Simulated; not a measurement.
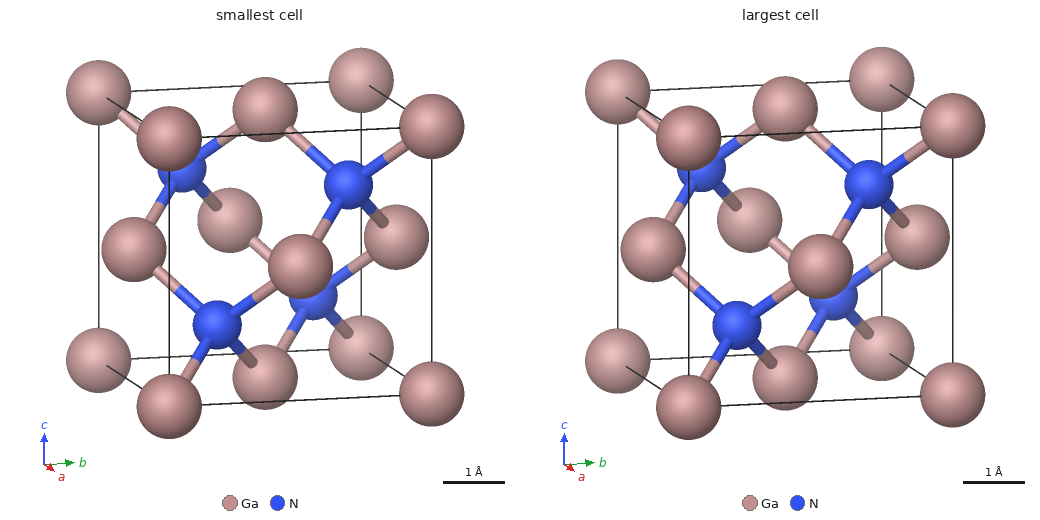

GaN, zinc blende type, space group F-43m (No. 216), relaxed (cell and atoms, zero pressure) with four choices of dispersion term on top of PBEsol; the smallest and the largest of the relaxed conventional cells are drawn to one scale (sticks follow a distance rule). The start was a structure listed in the Materials Project.

Alike in all runs: unnamed code; functional PBEsol; potentials built-in PAW; cutoff 420 eV; k mesh 10 × 10 × 10 on the run's cell of 2 atoms; occupations fermi-dirac, width 0.05 eV; no spin polarisation; no spin-orbit coupling.

```tsv
level	volume (Å³/atom)	a (Å)	gap (eV)
none	11.38	4.498	1.70
D3(BJ)	11.19	4.473	1.81
D4	11.18	4.473	1.81
D3(BJ)-ATM	?	?	?
```

Fill in the row of D3(BJ)-ATM.

Answer. Volume 11.22 Å³/atom; a 4.477 Å; gap 1.79 eV. That is between D3(BJ) and none in volume.

Order the levels by the relaxed volume, smallest first.

Answer. D4 (11.18 Å³/atom), D3(BJ) (11.19 Å³/atom), D3(BJ)-ATM (11.22 Å³/atom), none (11.38 Å³/atom). Rows within a few tenths of a per cent can't be told apart.

Gaps are the least found among the computed k-points, which can miss the band edges.

Caveat: the plane-wave basis is chosen anew once the cell has moved, so the energies of steps on either side of that aren't comparable; semilocal functionals give gaps below the measured ones.

Time and hardware: 4 timed runs behind this (inputs of 2 atoms) took 14 to 40 s of wall time each, on one thread of Intel Xeon at 2.3 GHz. Of these: PBEsol cell relaxation, 14 s; PBEsol+D3(BJ) cell relaxation, 38 s; PBEsol+D4 cell relaxation, 40 s. This isn't a like-for-like benchmark. The hosts were shared, so the times are rough. The program was a development build.
